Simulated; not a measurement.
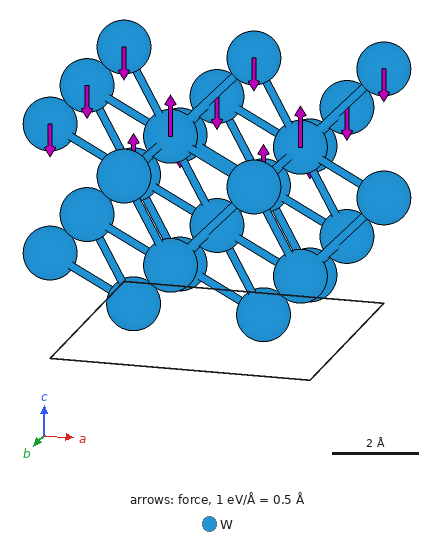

Starting geometry of a slab of composition W (cut from the Im-3m phase) with the computed forces as purple arrows. A ball-and-stick model of the cell of the calculation, outlined in the plane, without the vacuum, seen from a free direction.

Case: clean slab, lower planes held. The slab is the (1 0 0) face of W. 8 atoms are held fixed.

Theory: DFT PBE+D3(BJ), scalar-relativistic, plane waves, PAW.

The input:
```yaml
crystal:
  lattice:
    - [6.3187499359, 0.0, 0.0]
    - [0.0, 6.3187499359, 0.0]
    - [0.0, 0.0, 20.739062452]
  atoms:
    - { symbol: W, position: [0.25, 0.75, 0.3857454993] }
    - { symbol: W, position: [0.25, 0.25, 0.3857454993] }
    - { symbol: W, position: [0.75, 0.75, 0.3857454993] }
    - { symbol: W, position: [0.75, 0.25, 0.3857454993] }
    - { symbol: W, position: [0.5, 0.5, 0.4619151664] }
    - { symbol: W, position: [0.5, 0.0, 0.4619151664] }
    - { symbol: W, position: [0.0, 0.5, 0.4619151664] }
    - { symbol: W, position: [0.0, 0.0, 0.4619151664] }
    - { symbol: W, position: [0.75, 0.25, 0.5380848336] }
    - { symbol: W, position: [0.75, 0.75, 0.5380848336] }
    - { symbol: W, position: [0.25, 0.25, 0.5380848336] }
    - { symbol: W, position: [0.25, 0.75, 0.5380848336] }
    - { symbol: W, position: [0.0, 0.0, 0.6142545007] }
    - { symbol: W, position: [0.0, 0.5, 0.6142545007] }
    - { symbol: W, position: [0.5, 0.0, 0.6142545007] }
    - { symbol: W, position: [0.5, 0.5, 0.6142545007] }
basis:
  ecutwfc: 420
kpoints:
  mp_grid: { grid: [3, 3, 1] }
hamiltonian:
  xc: pbe
  dispersion: d3bj
scf:
  occupations: { method: gaussian, width: 0.1 }
output:
  forces: true
  eigenvalues: true
  write_density: true
  write_potential: true
  elf: true
  volumetric_format: npy
relax:
  adjacent_minimum: "off"
  f_tol: 0.03
  max_steps: 70
  constraints: [{ sites: [0, 1, 2, 3, 4, 5, 6, 7] }]
efield:
  axis: 3
  dipole_correction: true
  ramp_width: 0.04
```

Run as
```bash
dft run input.yaml --threads 8 --pin off --max-ram 20480MiB --backend cpu --events-out ev --progress --plain --runs-dir out
```

### Is this structure relaxed? If not, where do the atoms go?

It isn't relaxed: the largest force vector, on W atoms, is 2.05 eV/Å. The atoms end up moving mostly along the starting forces (cosine between the two patterns 0.99). The largest moves, 0.085 Å, are those of W13, W14, W15 and W16. W13 goes along the normal (−c). The lattice vectors keep their values. Among the contacts that change: W10–W13 2.736 → 2.646 Å, W5–W16 3.159 → 3.074 Å, W1–W12 3.159 → 3.235 Å, W5–W10 2.736 → 2.781 Å. Bond angles that change, for instance: W9–W16–W12 109.5° → 115.2°, W9–W16–W10 70.5° → 73.3°. The energy falls by 0.599 eV per cell of the calculation in 3 accepted moves (4 points after the start). Largest force component left free by the constraints: 2.1 eV/Å at the start, 0.013 eV/Å at the end. The line search rejected the trial step at point 1 of the run, counted from 0.
